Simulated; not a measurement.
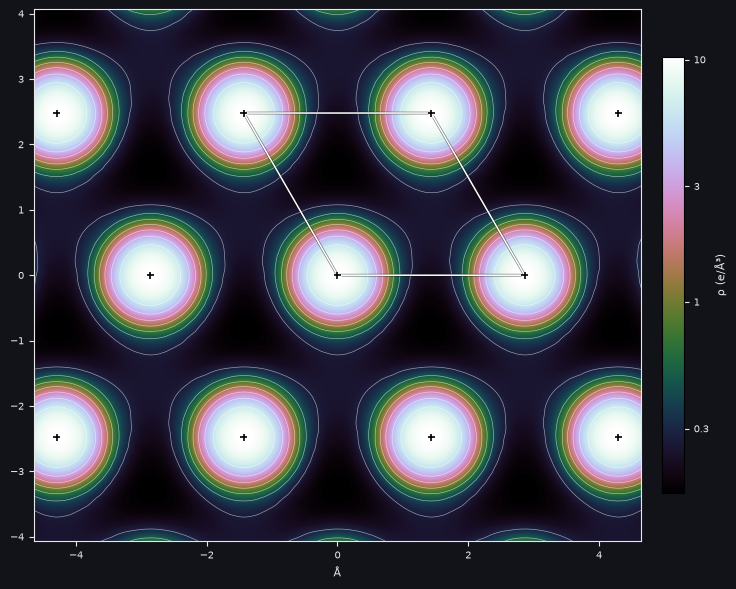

The valence charge density (pseudo) on a plane through atoms (crosses mark nuclei in the plane).

Computed with an electronic-structure code, DFT LDA, scalar-relativistic, plane waves, PAW.

Candidates:
A. Ni, a = 5.40 Å, b = 5.40 Å, c = 2.42 Å, α = 102.89°, β = 132.00°, γ = 90.00°. Space group I4/mmm; a cell that goes back to a database of computed crystals (as listed there, or changed since), not necessarily the ambient phase; spin-polarised.
B. In, a = 4.62 Å, b = 4.62 Å, c = 4.62 Å, α = 90.00°, β = 90.00°, γ = 90.00°. Space group Fm-3m; a cell that goes back to a database of computed crystals (as listed there, or changed since), not necessarily the ambient phase; computed without spin polarisation.
C. Ti, a = 2.86 Å, b = 2.86 Å, c = 4.53 Å, α = 90.00°, β = 90.00°, γ = 120.00°. Space group P6₃/mmc; computed without spin polarisation.

### Which system is this?

Candidate C: Ti on the (001) plane of the conventional cell, which holds Ti. Ti–Ti (2.86 Å): ρ at the midpoint is about 0.2 e/Å³.

Time and hardware: 3 timed runs behind this (LDA cell relaxation) took 14 s to 2 min of wall time each, on 1 to 8 threads of various AMD EPYC, Arm Neoverse and Intel Xeon processors. The hosts were shared, so the times are rough. The program was a development build.
